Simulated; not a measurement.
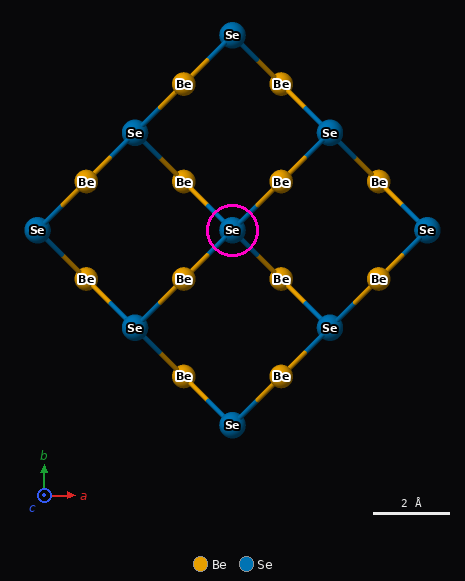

Perfect BeSe. The picture is a ball-and-stick view of the atoms within 5.4 Å of one point, in a slice 3.4 Å thick across the line of sight, seen along the c axis.

The calculation used DFT, PBE, plane-wave PAW, default files, scalar-relativistic. Settings: plane-wave cutoff 420 eV; k-point mesh 2 × 2 × 2; occupations fermi dirac; smearing width 0.01 eV; no spin polarisation. A uniform background neutralises the charged cell. The axes drawn are those of the host's conventional cell.

A selenium atom is replaced by bromine at the ringed place, in charge state +1. The supercell has 54 sites, and the atoms are relaxed at the host's cell.

> How do the neighbours respond?

In the host the Se atom has 4 Be at 2.24 Å; the Br atom ends with 4 Be at 2.42 Å. Of the host's atoms, a beryllium atom moves furthest from its site, by 0.18 Å. Relaxing the atoms from the host's sites lowers the energy by 0.47 eV.

The relaxed defect, seen from the same direction:

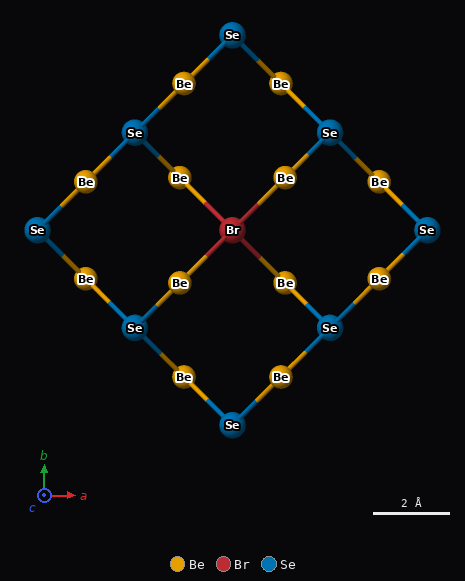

Limits of the set-up: the cell is charged, on a uniform background, and energies carry no finite-size correction.

The run behind this (54 atoms in its input) took 5.4 min on one thread of Arm Neoverse V1. Launch command: `dft run input.yaml --threads 1 --pin off --max-ram 3072MiB --backend cpu --events-out ev --progress --plain --runs-dir out`. The machine was shared, and the program was a development build.
